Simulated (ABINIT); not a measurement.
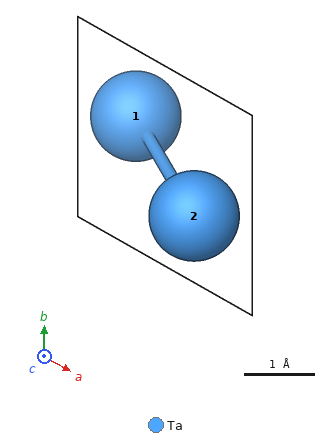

Fig. 1: The structure (ball-and-stick view of the cell of the calculation, along the c axis; atoms are numbered from 1 in the order of the input). An atom can appear more than once, as a periodic image. Near neighbours in the periodic cell (some may lie outside the picture): Ta has 12 Ta at 2.89 to 3.08 Å.

## Ta: single-point calculation

Ta (P2₁/m, 2 atoms in the cell), computed with Kohn-Sham DFT of a periodic cell, PBEsol, JTH PAW PBE v2.0, no spin polarisation (ABINIT 10.8.3).

The structure derives from a Materials Project entry. The geometry was changed: shear strain of 1 %.

Input:
```
# Pseudopotentials
pp_dirpath "./"
pseudos "Ta.GGA_PBE-JTH.xml"

# Structure
acell 3*1.0
rprim
     5.4809088767     0.0274045445     0.0000000000
    -2.7167214067     4.7329040508     0.0000000000
     0.0000000000     0.0000000000     9.7628429448
ntypat 1
znucl 73
natom 2
typat 1 1
xred
     0.3333333333     0.6666666667     0.2500000000
     0.6666666667     0.3333333333     0.7500000000
chkprim 0
chksymtnons 0
tolsym 1.0e-6

# Plane-wave basis
ecut 19.0
pawecutdg 38.0
pawxcdev 0

# k points
kptopt 1
ngkpt 11 11 5
nshiftk 1
shiftk 0.0 0.0 0.0

# Exchange and correlation
ixc -116133

# Bands and occupations
nband 17
occopt 3
tsmear 0.00183747

# SCF cycle
nstep 100
tolvrs 1.0e-9

# Output
iomode 3
prtwf 0
prtden 0
prteig 0
prtebands 0
enunit 2
```

Launched with:
```bash
abinit run.abi > log 2>&1
```

The program's output:
```
.Version 10.8.3 of ABINIT
 Symmetries : space group P2_1/m (# 11); Bravais mP (primitive monocl.)
================================================================================
 Values of the parameters that define the memory need of the present run
     intxc =       0    ionmov =       0      iscf =      17    lmnmax =      18
     lnmax =       6     mgfft =      40  mpssoang =       3    mqgrid =    3001
     natom =       2  nloc_mem =       2    nspden =       1   nspinor =       1
    nsppol =       1      nsym =       4    n1xccc =       1    ntypat =       1
    occopt =       3   xclevel =       2
       mpw =        1031          nfft =       23040          nkpt =         183
 PAW method is used; the additional fine FFT grid is defined by:
   mgfftf=        60    nfftf =     61440
================================================================================
================================================================================

--------------------------------------------------------------------------------
------------- Echo of variables that govern the present computation ------------
--------------------------------------------------------------------------------
 -outvars: echo values of preprocessed input variables --------
            acell      1.0000000000E+00  1.0000000000E+00  1.0000000000E+00 Bohr
              amu      1.80947900E+02
          chkprim           0
      chksymtnons           0
             ecut      1.90000000E+01 Hartree
           enunit           2
                       outvar_i_n : Printing only first  50 k-points.
              ixc     -116133
                       outvar_i_n : Printing only first  50 k-points.
         kptrlatt       11    0    0      0   11    0      0    0    5
          kptrlen      4.88142147E+01
            natom           2
            nband          17
            ngfft          24      24      40
          ngfftdg          32      32      60
             nkpt         183
            nstep         100
             nsym           4
           ntypat           1
                       prtocc : prtvol=0, do not print more k-points.
           occopt           3
        pawecutdg      3.80000000E+01 Hartree
         pawxcdev           0
           prtden           0
        prtebands           0
           prteig           0
            prtwf           0
            rprim      5.4809088767E+00  2.7404544500E-02  0.0000000000E+00
                      -2.7167214067E+00  4.7329040508E+00  0.0000000000E+00
                       0.0000000000E+00  0.0000000000E+00  9.7628429448E+00
          spgroup          11
           tolsym      1.00000000E-06
           tolvrs      1.00000000E-09
           tsmear      1.83747000E-03 Hartree
            typat      1  1
           useylm           1
                       outvars : Printing only first  50 k-points.
           xangst      8.3726528463E-03  1.6745305958E+00  1.2915684991E+00
                       1.4543723619E+00  8.4451622799E-01  3.8747054974E+00
            xcart      1.5822020827E-02  3.1644042155E+00  2.4407107362E+00
                       2.7483654492E+00  1.5959043798E+00  7.3221322086E+00
             xred      3.3333333330E-01  6.6666666670E-01  2.5000000000E-01
                       6.6666666670E-01  3.3333333330E-01  7.5000000000E-01
            znucl       73.00000

================================================================================

 chkinp: Checking input parameters for consistency.

================================================================================
== DATASET  1 ==================================================================

--- !DatasetInfo
iteration_state: {dtset: 1, }
dimensions: {natom: 2, nkpt: 183, mband: 17, nsppol: 1, nspinor: 1, nspden: 1, mpw: 1031, }
cutoff_energies: {ecut:  19.0, pawecutdg:  38.0, }
electrons: {nelect:   2.60000000E+01, charge:   0.00000000E+00, occopt:   3.00000000E+00, tsmear:   1.83747000E-03, }
meta: {optdriver: 0, ionmov: 0, optcell: 0, iscf: 17, paral_kgb: 0, }
...

 Real(R)+Recip(G) space primitive vectors, cartesian coordinates (Bohr,Bohr^-1):
 R(1)=  5.4809089  0.0274045  0.0000000  G(1)=  0.1819293  0.1044288  0.0000000
 R(2)= -2.7167214  4.7329041  0.0000000  G(2)= -0.0010534  0.2106821  0.0000000
 R(3)=  0.0000000  0.0000000  9.7628429  G(3)=  0.0000000  0.0000000  0.1024292
 Unit cell volume ucvol=  2.5398101E+02 bohr^3
 Angles (23,13,12)=  9.00000000E+01  9.00000000E+01  1.19569661E+02 degrees

 Coarse grid specifications (used for wave-functions):

 getcut: wavevector=  0.0000  0.0000  0.0000  ngfft=  24  24  40
         ecut(hartree)=     19.000   => boxcut(ratio)=   2.08805

 Fine grid specifications (used for densities):

 getcut: wavevector=  0.0000  0.0000  0.0000  ngfft=  32  32  60
         ecut(hartree)=     38.000   => boxcut(ratio)=   2.10405

--- Pseudopotential description ------------------------------------------------
- pspini: atom type   1  psp file is ./Ta.GGA_PBE-JTH.xml
 Pseudopotential format is: paw10
 basis_size (lnmax)=  6 (lmn_size= 18), orbitals=   0   0   1   1   2   2
 Spheres core radius: rc_sph= 2.41973345
 Shapefunction is SIN type: shapef(r)=[sin(pi*r/rshp)/(pi*r/rshp)]**2
 Radius for shape functions =  2.11065461
 Compensation charge density is not taken into account in XC energy/potential

   3.99927498E+03                                ecore*ucvol(ha*bohr**3)
--------------------------------------------------------------------------------

================================================================================

--- !BeginCycle
iteration_state: {dtset: 1, }
solver: {iscf: 17, nstep: 100, nline: 4, wfoptalg: 10, }
tolerances: {tolvrs: 1.00E-09, }
...

     iter   Etot(hartree)      deltaE(h)  residm     nres2
 ETOT  1  -115.72889583663    -1.157E+02 1.076E+01 1.269E+00
 ETOT  2  -118.04292610116    -2.314E+00 9.181E-02 1.659E+00
 ETOT  3  -118.04036601666     2.560E-03 5.686E-02 6.029E-01
 ETOT  4  -118.03736210011     3.004E-03 1.690E-02 9.851E-03
 ETOT  5  -118.03768383914    -3.217E-04 5.269E-03 5.504E-04
 ETOT  6  -118.03768698810    -3.149E-06 3.861E-03 2.290E-05
 ETOT  7  -118.03768743669    -4.486E-07 2.184E-03 1.004E-05
 ETOT  8  -118.03768739874     3.795E-08 1.700E-03 1.256E-07
 ETOT  9  -118.03768740446    -5.720E-09 1.612E-03 6.808E-09
 ETOT 10  -118.03768740482    -3.636E-10 9.134E-04 2.411E-10

 At SCF step   10       nres2   =  2.41E-10 < tolvrs=  1.00E-09 =>converged.

 Cartesian components of stress tensor (hartree/bohr^3)
  sigma(1 1)=  2.70398155E-04  sigma(3 2)=  0.00000000E+00
  sigma(2 2)=  2.72758294E-04  sigma(3 1)=  0.00000000E+00
  sigma(3 3)=  2.13682161E-04  sigma(2 1)=  1.69184949E-05

--- !ResultsGS
iteration_state: {dtset: 1, }
comment   : Summary of ground state results
lattice_vectors:
- [  5.4809089,   0.0274045,   0.0000000, ]
- [ -2.7167214,   4.7329041,   0.0000000, ]
- [  0.0000000,   0.0000000,   9.7628429, ]
lattice_lengths: [   5.48098,    5.45719,    9.76284, ]
lattice_angles: [ 90.000,  90.000, 119.570, ] # degrees, (23, 13, 12)
lattice_volume:   2.5398101E+02
convergence: {deltae: -3.636E-10, res2:  2.411E-10, residm:  9.134E-04, diffor: null, }
etotal    :  -1.18037687E+02
entropy   :   0.00000000E+00
fermie    :   4.44214930E-02
cartesian_stress_tensor: # hartree/bohr^3
- [  2.70398155E-04,   1.69184949E-05,   0.00000000E+00, ]
- [  1.69184949E-05,   2.72758294E-04,   0.00000000E+00, ]
- [  0.00000000E+00,   0.00000000E+00,   2.13682161E-04, ]
pressure_GPa:  -7.4223E+00
xred      :
- [  3.3333E-01,   6.6667E-01,   2.5000E-01, Ta]
- [  6.6667E-01,   3.3333E-01,   7.5000E-01, Ta]
cartesian_forces: # hartree/bohr
- [ -8.61810240E-04,  -1.99202269E-05,  -0.00000000E+00, ]
- [  8.61810240E-04,   1.99202269E-05,  -0.00000000E+00, ]
force_length_stats: {min:   8.62040432E-04, max:   8.62040432E-04, mean:   8.62040432E-04, }
...

 Integrated electronic density in atomic spheres:
 ------------------------------------------------
 Atom  Sphere_radius  Integrated_density
    1        2.41973         10.58059174
    2        2.41973         10.58059174

================================================================================

 ----iterations are completed or convergence reached----

 Mean square residual over all n,k,spin=   59.650E-07; max=  91.340E-05
 reduced coordinates (array xred) for    2 atoms
       0.333333333300      0.666666666700      0.250000000000
       0.666666666700      0.333333333300      0.750000000000
 rms dE/dt=  3.0203E-03; max dE/dt=  4.7240E-03; dE/dt below (all hartree)
    1       0.004724049300     -0.002247017806      0.000000000000
    2      -0.004724049300      0.002247017806      0.000000000000

 cartesian coordinates (angstrom) at end:
    1      0.00837265284627     1.67453059580441     1.29156849912711
    2      1.45437236194901     0.84451622798507     3.87470549738133

 cartesian forces (hartree/bohr) at end:
    1     -0.00086181024023    -0.00001992022686    -0.00000000000000
    2      0.00086181024023     0.00001992022686    -0.00000000000000
 frms,max,avg= 4.9769928E-04 8.6181024E-04   0.000E+00  0.000E+00  0.000E+00 h/b

 cartesian forces (eV/Angstrom) at end:
    1     -0.04431606435495    -0.00102433925039    -0.00000000000000
    2      0.04431606435495     0.00102433925039    -0.00000000000000
 frms,max,avg= 2.5592726E-02 4.4316064E-02   0.000E+00  0.000E+00  0.000E+00 e/A
 length scales=  1.000000000000  1.000000000000  1.000000000000 bohr
              =  0.529177210544  0.529177210544  0.529177210544 angstroms
 Fermi (or HOMO) energy (hartree) =   0.04442   Average Vxc (hartree)=  -0.45720
 Eigenvalues (hartree) for nkpt= 183  k points:
 kpt#   1, nband= 17, wtk=  0.00165, kpt=  0.0000  0.0000  0.0000 (reduced coord)
  -2.44089   -2.43874   -1.22471   -1.19479   -1.19083   -1.19004   -1.18782   -1.18702
  -0.25662   -0.13623    0.02336    0.03947    0.06173    0.07001    0.08258    0.09052
   0.15287
      occupation numbers for kpt#   1
   2.00000    2.00000    2.00000    2.00000    2.00000    2.00000    2.00000    2.00000
   2.00000    2.00000    1.99998    1.87340    0.00016    0.00000    0.00000    0.00000
   0.00000
 prteigrs : prtvol=0 or 1, do not print more k-points.

 Fermi (or HOMO) energy (eV) =   1.20877   Average Vxc (eV)= -12.44117
 Eigenvalues (   eV  ) for nkpt= 183  k points:
 kpt#   1, nband= 17, wtk=  0.00165, kpt=  0.0000  0.0000  0.0000 (reduced coord)
 -66.41993  -66.36146  -33.32619  -32.51176  -32.40426  -32.38253  -32.32219  -32.30047
  -6.98310   -3.70688    0.63562    1.07405    1.67969    1.90503    2.24712    2.46325
   4.15978
 prteigrs : prtvol=0 or 1, do not print more k-points.

--- !EnergyTerms
iteration_state     : {dtset: 1, }
comment             : Components of total free energy in Hartree
kinetic             :  1.19599585855808E+01
hartree             :  1.62696218650037E+01
xc                  : -1.61648054697915E+01
Ewald energy        : -9.69966635405494E+01
psp_core            :  1.57463545248289E+01
local_psp           : -1.62020278753602E+01
PAW spherical_terms : -3.26494008085747E+01
internal            : -1.18036962718862E+02
'-kT*entropy'       : -6.94249700938520E-04
total_energy        : -1.18037656968563E+02
total_energy_eV     : -3.21196827534219E+03
...

--- !EnergyTermsDC
iteration_state     : {dtset: 1, }
comment             : '"Double-counting" decomposition of free energy'
band_energy         : -2.46715728849729E+01
Ewald energy        : -9.69966635405494E+01
psp_core            :  1.57463545248289E+01
xc_dc               : -2.44003060763048E+01
PAW spherical_terms :  1.22851948218746E+01
internal            : -1.18036993155124E+02
'-kT*entropy'       : -6.94249700938520E-04
total_energy_dc     : -1.18037687404825E+02
total_energy_dc_eV  : -3.21196910355505E+03
...

--- !EnergyTermsWithPAWCore
iteration_state     : {dtset: 1, }
comment             : 'Components of total free energy, including PAW core contributions'
Total energy        : -3.12006456342674E+04
Total energy DC     : -3.12006456647037E+04
Total energy (eV)   : -8.49012819478031E+05
Total energy DC (eV): -8.49012820306244E+05
...

 Cartesian components of stress tensor (hartree/bohr^3)
  sigma(1 1)=  2.70398155E-04  sigma(3 2)=  0.00000000E+00
  sigma(2 2)=  2.72758294E-04  sigma(3 1)=  0.00000000E+00
  sigma(3 3)=  2.13682161E-04  sigma(2 1)=  1.69184949E-05

-Cartesian components of stress tensor (GPa)         [Pressure= -7.4223E+00 GPa]
- sigma(1 1)=  7.95538838E+00  sigma(3 2)=  0.00000000E+00
- sigma(2 2)=  8.02482607E+00  sigma(3 1)=  0.00000000E+00
- sigma(3 3)=  6.28674623E+00  sigma(2 1)=  4.97759306E-01

== END DATASET(S) ==============================================================
================================================================================

 -outvars: echo values of variables after computation  --------
            acell      1.0000000000E+00  1.0000000000E+00  1.0000000000E+00 Bohr
           etotal     -1.1803768740E+02
            fcart     -8.6181024023E-04 -1.9920226859E-05 -0.0000000000E+00
                       8.6181024023E-04  1.9920226859E-05 -0.0000000000E+00
            rprim      5.4809088767E+00  2.7404544500E-02  0.0000000000E+00
                      -2.7167214067E+00  4.7329040508E+00  0.0000000000E+00
                       0.0000000000E+00  0.0000000000E+00  9.7628429448E+00
           strten      2.7039815505E-04  2.7275829426E-04  2.1368216099E-04
                       0.0000000000E+00  0.0000000000E+00  1.6918494944E-05
           xangst      8.3726528463E-03  1.6745305958E+00  1.2915684991E+00
                       1.4543723619E+00  8.4451622799E-01  3.8747054974E+00
             xred      3.3333333330E-01  6.6666666670E-01  2.5000000000E-01
                       6.6666666670E-01  3.3333333330E-01  7.5000000000E-01
 Calculation completed.
```

Results in brief:

| quantity | value |
| --- | --- |
| outcome | converged |
| space group (tolerance 0.01 Å) | P2₁/m (11) |
| electrons treated | 26 |
| free energy | −3211.9691 eV |
| Fermi energy | 1.209 eV |
| gap on the k-point mesh | none (metallic) |
| pressure | −7.42 GPa |
| largest force (length of the vector) | 0.044 eV/Å |
| hardware | 1 thread of Intel Xeon @ 2.50GHz (Skylake/Cascade Lake), 32 GiB of memory available, shared host |
| wall time | 3.4 min |
| peak memory | 0.2 GiB |

Spin–orbit coupling is left out, which matters for Ta. The cell is under a tension of 7.4 GPa at this level, so it is not at its equilibrium volume.
